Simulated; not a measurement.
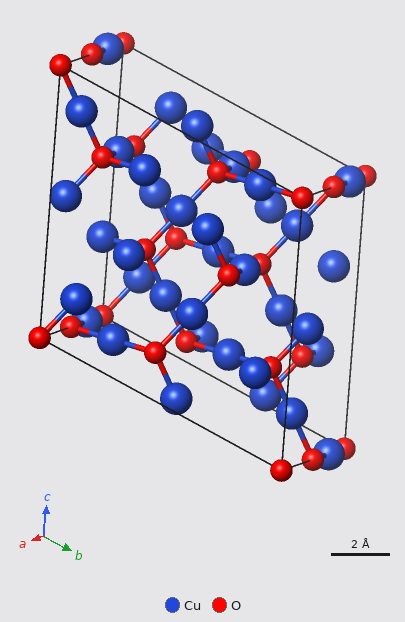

*The input geometry (ball-and-stick view of the cell of the calculation, seen slightly off an axis).*

## Single-point calculation, with input and output: Cu₂O

System: Cu₂O (Pn-3m, 42 atoms in the cell).
Method: DFT, PBE, plane waves, PAW, no spin polarisation.

The structure derives from a Materials Project entry. It belongs to a series of runs on one base structure; here: the perfect crystal in a cell of 42 atoms.

What the program printed
```
Engine: dft, x86_64-unknown-linux-gnu
Pseudopotentials: kind: paw
Pseudopotential: Cu, paw, valence charge 19, recommended cutoff 420 eV (normal), Cu.paw
Pseudopotential: O, paw, valence charge 6, recommended cutoff 420 eV (normal), O.paw
Functional definition: PBE
  parameter kappa = 0.804
  parameter beta = 0.06672455060314922
  exchange = pbe_x(kappa = kappa, mu = beta*pi^2/3)
  correlation = pbe_c(beta = beta)
Crystal: 42 atoms, lattice volume = 555.860 Å³
Basis set: ecut = 420 eV, 10839 PW (Γ), exchange–correlation on 100×144×144 points (8 copies of the dense FFT grid, shifted against one another)
Bands: 370, of which v1, the nominal top of the filled ones, is band 308 counted from 1 (307 counted from 0)
Symmetry: 42 space group operations
Space group: Pn-3m (ITA 224), of the structure as read, at distance tolerance 8.2e-5 Å
k-points: 1
Non-local potential: Cu, projectors of the file, l = 0: 3, l = 1: 2, l = 2: 3, l = 3: 1
Non-local potential: O, projectors of the file, l = 0: 2, l = 1: 2, l = 2: 1
PAW form: soft (Blöchl's): semilocal exchange-correlation on the pseudo side does not see the compensation charge
PAW one-centre angular grid: Cu, 590 points (default); XC on 64 Gauss nodes
PAW one-centre angular grid: O, 110 points (default); XC on 64 Gauss nodes
Initial density: superposition of atomic densities (neutral atoms: chi_scale 0, normalization atom), corrected by the library's trained network
Initial wavefunctions: pseudopotential atomic-orbital guess
Functional: x = pbe(κ = 0.804, μ = 0.2195149727645171), c = pbe(β = 0.06672455060314922)
SCF iter   1: F=—  HF=-193429.155398 eV  |F-HF|=—  |Δ(HF+E_count)|=         —  Δρ=6.51e-3  dr2=1.80e-1  ethr=1.77e-3  ⟨swp⟩=6.0  Hψ=1363  notcnv=0
preconditioner: auto → Resta (q_TF=auto, 2.775 Å⁻¹)  ε∞=11.0  [insulator: Δε(μ)=0.478 eV  Ē_g=9.838 eV  σ=0.020 eV  W_gap=1.00  n_scr=194 (ndim 8)  ℏωp=31.2 eV  f_vac=0.023  D(μ)=0.00/eV (n_scr^D=0)  ε∞_Penn≈11.0]
SCF iter   2: F=—  HF=-193429.150109 eV  |F-HF|=—  |Δ(HF+E_count)|=   5.29e-3  Δρ=5.89e-3  dr2=1.22e-1  ethr=2.92e-5  ⟨swp⟩=2.0  Hψ=652  notcnv=0  defer=53
SCF iter   3: F=—  HF=-193429.132527 eV  |F-HF|=—  |Δ(HF+E_count)|=   1.76e-2  Δρ=2.92e-3  dr2=3.26e-2  ethr=1.99e-5  ⟨swp⟩=2.0  Hψ=585  notcnv=0  defer=40
automatic band count: iteration 3 solves 357 bands in place of 370: the levels show a gap, and the empty bands left out lie too high to hold charge; the band table lists the bands solved (type scf.n_extra_bands for more)
SCF iter   4: F=—  HF=-193429.129575 eV  |F-HF|=—  |Δ(HF+E_count)|=   2.95e-3  Δρ=1.07e-3  dr2=5.46e-3  ethr=5.29e-6  ⟨swp⟩=2.0  Hψ=345  notcnv=0  defer=40
SCF iter   5: F=—  HF=-193429.129344 eV  |F-HF|=—  |Δ(HF+E_count)|=   2.31e-4  Δρ=7.01e-4  dr2=1.66e-3  ethr=8.86e-7  ⟨swp⟩=2.0  Hψ=460  notcnv=0  defer=40
SCF iter   6: F=—  HF=-193429.129091 eV  |F-HF|=—  |Δ(HF+E_count)|=   2.53e-4  Δρ=3.17e-4  dr2=5.01e-4  ethr=2.70e-7  ⟨swp⟩=2.0  Hψ=499  notcnv=0  defer=40
SCF iter   7: F=—  HF=-193429.129030 eV  |F-HF|=—  |Δ(HF+E_count)|=   6.13e-5  Δρ=6.67e-5  dr2=1.57e-5  ethr=8.14e-8  ⟨swp⟩=2.0  Hψ=499  notcnv=0  defer=40
SCF iter   8: F=—  HF=-193429.129799 eV  |F-HF|=—  |Δ(HF+E_count)|=   7.69e-4  Δρ=6.95e-5  dr2=1.67e-5  ethr=2.55e-9  ⟨swp⟩=2.0  Hψ=499  notcnv=0  defer=40
SCF iter   9: F=—  HF=-193429.129798 eV  |F-HF|=—  |Δ(HF+E_count)|=   5.00e-7  Δρ=8.55e-6  dr2=4.41e-7  ethr=2.55e-9  ⟨swp⟩=2.0  Hψ=450  notcnv=0  defer=40
SCF iter  10: F=—  HF=-193429.129798 eV  |F-HF|=—  |Δ(HF+E_count)|=   8.03e-8  Δρ=6.17e-6  dr2=1.87e-7  ethr=1.62e-11  ⟨swp⟩=8.0  Hψ=1344  notcnv=0
SCF iter  11: F=-193429.129798 eV  HF=-193429.129798 eV  |F-HF|=1.65e-8  |Δ(HF+E_count)|=   3.23e-9  Δρ=2.51e-6  dr2=2.50e-8  ethr=1.62e-11  ⟨swp⟩=3.0  Hψ=956  notcnv=0
SCF 1 converged in 11 iterations: F = -193429.129798 eV  dr2 = 2.50e-8
  greatest PAW one-centre occupation: 1.000 electrons in one spin orbital (limit 2), on the Cu atom at site 6 (counted from 0), in its partial waves of l = 0
```

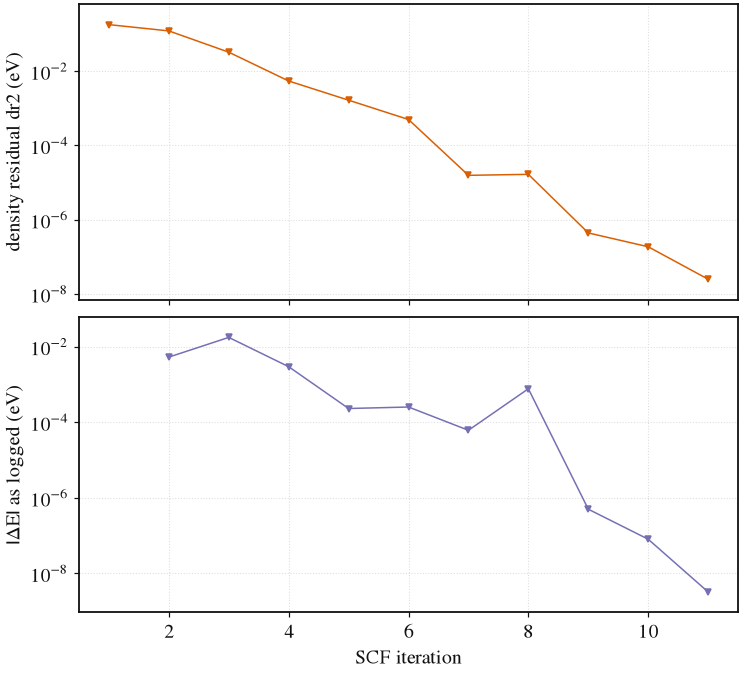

*Convergence of the self-consistent field: density residual dr2 and size of the energy change against the SCF iteration.*

The residual falls almost steadily, with no more than small rises.

```
SCF converged after 11 iterations
Free energy (F): -193429.129798 eV
Harris-Foulkes:  -193429.129798 eV  (|F-HF|=1.65e-8)
Internal energy: -193429.129798 eV  (E = F + TS)
E sigma→0 (E₀):  -193429.129798 eV
Fermi energy:    10.833125 eV
--- Per-component energies (eV) ---
  E_band       = -13002.087025
  E_kinetic    = 10809.532575
  E_local      = -139526.156736  (includes V_loc(G=0)·N_el)
  E_nonlocal   = 11751.424411
  E_hartree    = 60898.565507
  E_xc         = -3484.950845
  E_vxc        = -4479.218689  (∫ρ·V_xc dr)
  E_paw        = -48888.354653  (= ΣΔE_a)
  E_vpaw       = -13354.828353  (= ΣTr[D̂ρ^β])
  E_aug_tail   = 0.038808  (compensation charges beyond the density's cutoff)
  E_ewald      = -84989.228866
  E_smearing   = -0.000000  (= −TS)
  E_closure    = 0.000000  (closes the sum)
  Σ components = -193429.129798   (vs F -193429.129798, Δ=0.00e0)
--- Forces (eV/Å), atoms counted from 1 ---
  atom   1  Cu    -0.00000000     0.00000000    -0.00000000
  atom   2  Cu    -0.00000000     0.00000000     0.00000000
  atom   3  Cu    -0.00000000     0.00000000     0.00000000
  atom   4  Cu    -0.00000000     0.00000000     0.00000000
  atom   5  Cu     0.00000000    -0.00000000    -0.00000000
  atom   6  Cu    -0.00000000     0.00000000    -0.00000000
  atom   7  Cu     0.00000000    -0.00000000    -0.00000000
  atom   8  Cu    -0.00000000     0.00000000    -0.00000000
  atom   9  Cu     0.00000000     0.00000000     0.00000000
  atom  10  Cu     0.00000000     0.00000000    -0.00000000
  atom  11  Cu    -0.00000000     0.00000000    -0.00000000
  atom  12  Cu    -0.00000000     0.00000000    -0.00000000
  atom  13  Cu    -0.00000000     0.00000000    -0.00000000
  atom  14  Cu     0.00000000     0.00000000    -0.00000000
  atom  15  Cu     0.00000000    -0.00000000    -0.00000000
  atom  16  Cu     0.00000000     0.00000000    -0.00000000
  atom  17  Cu     0.00000000     0.00000000    -0.00000000
  atom  18  Cu     0.00000000     0.00000000     0.00000000
  atom  19  Cu     0.00000000     0.00000000     0.00000000
  atom  20  Cu     0.00000000    -0.00000000     0.00000000
  atom  21  Cu     0.00000000     0.00000000     0.00000000
  atom  22  Cu     0.00000000    -0.00000000    -0.00000000
  atom  23  Cu     0.00000000     0.00000000     0.00000000
  atom  24  Cu     0.00000000     0.00000000    -0.00000000
  atom  25  Cu     0.00000000     0.00000000     0.00000000
  atom  26  Cu    -0.00000000     0.00000000    -0.00000000
  atom  27  Cu     0.00000000     0.00000000     0.00000000
  atom  28  Cu    -0.00000000     0.00000000    -0.00000000
  atom  29  O      0.00234135     0.00234135    -0.00234135
  atom  30  O      0.00234135     0.00234135    -0.00234135
  atom  31  O      0.00234135     0.00234135    -0.00234135
  atom  32  O      0.00234135     0.00234135    -0.00234135
  atom  33  O      0.00234135     0.00234135    -0.00234135
  atom  34  O      0.00234135     0.00234135    -0.00234135
  atom  35  O      0.00234135     0.00234135    -0.00234135
  atom  36  O     -0.00234135    -0.00234135     0.00234135
  atom  37  O     -0.00234135    -0.00234135     0.00234135
  atom  38  O     -0.00234135    -0.00234135     0.00234135
  atom  39  O     -0.00234135    -0.00234135     0.00234135
  atom  40  O     -0.00234135    -0.00234135     0.00234135
  atom  41  O     -0.00234135    -0.00234135     0.00234135
  atom  42  O     -0.00234135    -0.00234135     0.00234135
  max |Σ_I F_I| component: 3.90e-18 eV/Å
--- Stress (GPa, compression-positive) ---
        1.378195       0.881584      -0.881584
        0.881584       1.378195      -0.881584
       -0.881584      -0.881584       1.378195
  P = ⅓ Tr σ = 1.3782 GPa (13.782 kbar)
--- Band table (eV) ---
  k-point 0: bands = ["-101.4204", "-101.4200", "-101.4200", "-101.4200", "-101.4200", "-101.4200", "-101.4200", "-101.4198", "-101.4198", "-101.4198", ... 147 levels left out ..., "4.9874", "4.9874", "5.1950", "5.1950", "5.1950", "5.1950", "5.1950", "5.1950", "5.8149", "5.9246", "5.9246", "5.9420", "7.2867", "7.2867", "7.2867", "7.2867", "7.2867", "7.2867", "7.6548", "7.6548", "7.6548", "7.6548", "7.6548", "7.6548", "7.6702", "7.6702", "7.7950", "7.7950", "7.7986",
      "7.8638", "7.8638", "7.8638", "7.8638", "7.8638", "7.8638", "8.1442", "8.1442", "8.1442", "8.1442", "8.1442", "8.1442", "8.2695", "8.2695", "8.2695", "8.2695", "8.2695", "8.2695", "8.3250", "8.3250", "8.3250", "8.3250", "8.3250", "8.3250", "8.3798", "8.3798", "8.3798", "8.3798", "8.3798", "8.3798", "8.4190", "8.4190", "8.4190", "8.4190", "8.4190", "8.4190", "8.4576", "8.4576", "8.4576", "8.4576",
      "8.4576", "8.4576", "8.6069", "8.6069", "8.6069", "8.6069", "8.6069", "8.6069", "8.6409", "8.6409", "8.7390", "8.7395", "8.7395", "8.7395", "8.7395", "8.7395", "8.7395", "8.7549", "8.7549", "8.7830", "8.7830", "8.7830", "8.7830", "8.7830", "8.7830", "8.8374", "8.8374", "8.8374", "8.8374", "8.8374", "8.8374", "8.8733", "8.8790", "8.8790", "8.8790", "8.8790", "8.8790", "8.8790", "8.9079", "8.9079",
      "8.9985", "8.9985", "8.9985", "8.9985", "8.9985", "8.9985", "9.0511", "9.0814", "9.0814", "9.1724", "9.1724", "9.1724", "9.1724", "9.1724", "9.1724", "9.3224", "9.3224", "9.3224", "9.3224", "9.3224", "9.3224", "9.4536", "9.4536", "9.4536", "9.4536", "9.4536", "9.4536", "9.9791", "9.9791", "9.9791", "9.9791", "9.9791", "9.9791", "10.0528", "10.0528", "10.0528", "10.0528", "10.0528", "10.0528", "10.5818",
      "10.5818", "10.5997", "11.0665", "11.8385", "11.8385", "12.5886", "12.5886", "12.5886", "12.5886", "12.5886", "12.5886", "13.1999", "13.1999", "13.1999", "13.1999", "13.1999", "13.1999", "14.0150", "14.0150", "14.0150", "14.0150", "14.0150", "14.0150", "14.7369", "14.7369", "14.7369", "14.7369", "14.7369", "14.7369", "16.0190", "16.0190", "16.0190", "16.0190", "16.0190", "16.0190", "16.4698", "16.4698", "16.4698", "16.4698", "16.4698",
      "16.4698", "18.3178", "18.3178", "18.3339", "19.3140", "19.3140", "19.3140", "19.3140", "19.3140", "19.3140", "19.7191"]
```

This output came from the following input.

The input
```yaml
crystal:
  lattice:
    - [4.2982238188, 4.2982238188, -4.2982238188]
    - [0.0, 4.2982238188, 8.5964476376]
    - [4.2982238188, -8.5964476376, 0.0]
  atoms:
    - { symbol: Cu, position: [0.1071428571, 0.4285714286, 0.1428571429] }
    - { symbol: Cu, position: [0.3928571429, 0.5714285714, 0.8571428571] }
    - { symbol: Cu, position: [0.25, 1.0, 0.0] }
    - { symbol: Cu, position: [0.6785714286, 0.7142857143, 0.5714285714] }
    - { symbol: Cu, position: [0.5357142857, 0.1428571429, 0.7142857143] }
    - { symbol: Cu, position: [0.9642857143, 0.8571428571, 0.2857142857] }
    - { symbol: Cu, position: [0.8214285714, 0.2857142857, 0.4285714286] }
    - { symbol: Cu, position: [0.4642857143, 0.3571428571, 0.2857142857] }
    - { symbol: Cu, position: [0.75, 0.5, 0.0] }
    - { symbol: Cu, position: [0.6071428571, 0.9285714286, 0.1428571429] }
    - { symbol: Cu, position: [0.0357142857, 0.6428571429, 0.7142857143] }
    - { symbol: Cu, position: [0.8928571429, 0.0714285714, 0.8571428571] }
    - { symbol: Cu, position: [0.3214285714, 0.7857142857, 0.4285714286] }
    - { symbol: Cu, position: [0.1785714286, 0.2142857143, 0.5714285714] }
    - { symbol: Cu, position: [0.3214285714, 0.2857142857, 0.9285714286] }
    - { symbol: Cu, position: [0.6071428571, 0.4285714286, 0.6428571429] }
    - { symbol: Cu, position: [0.4642857143, 0.8571428571, 0.7857142857] }
    - { symbol: Cu, position: [0.8928571429, 0.5714285714, 0.3571428571] }
    - { symbol: Cu, position: [0.75, 1.0, 0.5] }
    - { symbol: Cu, position: [0.1785714286, 0.7142857143, 0.0714285714] }
    - { symbol: Cu, position: [0.0357142857, 0.1428571429, 0.2142857143] }
    - { symbol: Cu, position: [0.5357142857, 0.6428571429, 0.2142857143] }
    - { symbol: Cu, position: [0.8214285714, 0.7857142857, 0.9285714286] }
    - { symbol: Cu, position: [0.6785714286, 0.2142857143, 0.0714285714] }
    - { symbol: Cu, position: [0.1071428571, 0.9285714286, 0.6428571429] }
    - { symbol: Cu, position: [0.9642857143, 0.3571428571, 0.7857142857] }
    - { symbol: Cu, position: [0.3928571429, 0.0714285714, 0.3571428571] }
    - { symbol: Cu, position: [0.25, 0.5, 0.5] }
    - { symbol: O, position: [0.3571428571, 0.4285714286, 0.1428571429] }
    - { symbol: O, position: [0.6428571429, 0.5714285714, 0.8571428571] }
    - { symbol: O, position: [0.5, 1.0, 1.0] }
    - { symbol: O, position: [0.9285714286, 0.7142857143, 0.5714285714] }
    - { symbol: O, position: [0.7857142857, 0.1428571429, 0.7142857143] }
    - { symbol: O, position: [0.2142857143, 0.8571428571, 0.2857142857] }
    - { symbol: O, position: [0.0714285714, 0.2857142857, 0.4285714286] }
    - { symbol: O, position: [0.7142857143, 0.8571428571, 0.2857142857] }
    - { symbol: O, position: [0.0, 0.0, 0.0] }
    - { symbol: O, position: [0.8571428571, 0.4285714286, 0.1428571429] }
    - { symbol: O, position: [0.2857142857, 0.1428571429, 0.7142857143] }
    - { symbol: O, position: [0.1428571429, 0.5714285714, 0.8571428571] }
    - { symbol: O, position: [0.5714285714, 0.2857142857, 0.4285714286] }
    - { symbol: O, position: [0.4285714286, 0.7142857143, 0.5714285714] }
basis:
  ecutwfc: 420
  xc_grid: 2
kpoints:
  mp_grid: { grid: [1, 1, 1], shift: [0.0, 0.0, 0.0] }
hamiltonian:
  xc: pbe
scf:
  occupations: { method: gaussian, width: 0.02 }
output:
  forces: true
  stress: true
  eigenvalues: true
```

Launch command:
```bash
dft run input.yaml --threads 4 --pin off --max-ram 8192MiB --backend cpu --events-out ev --progress --plain --runs-dir out
```

Key numbers

| quantity | value |
| --- | --- |
| outcome | converged |
| space group (tolerance 0.01 Å) | Pn-3m (224) |
| electrons treated | 616 |
| free energy | −193429.1298 eV |
| Fermi energy | 10.833 eV |
| gap on the k-point mesh | 0.47 eV |
| pressure | 1.38 GPa |
| largest force (length of the vector) | 0.004 eV/Å |
| hardware | 4 threads of Intel Xeon @ 2.70GHz, 189 GiB of memory available, shared host |
| wall time | 8.6 s (CPU time 28 s) |
| peak memory | 0.97 GiB |

Remarks

Settings noted for this run: the perfect crystal in a cell of 42 atoms. These settings are looser than, or depart from, a standard set-up, so the numbers are not reference values for this system. The k-point mesh is coarse (a preliminary or cheap run), so energies and forces are approximate.
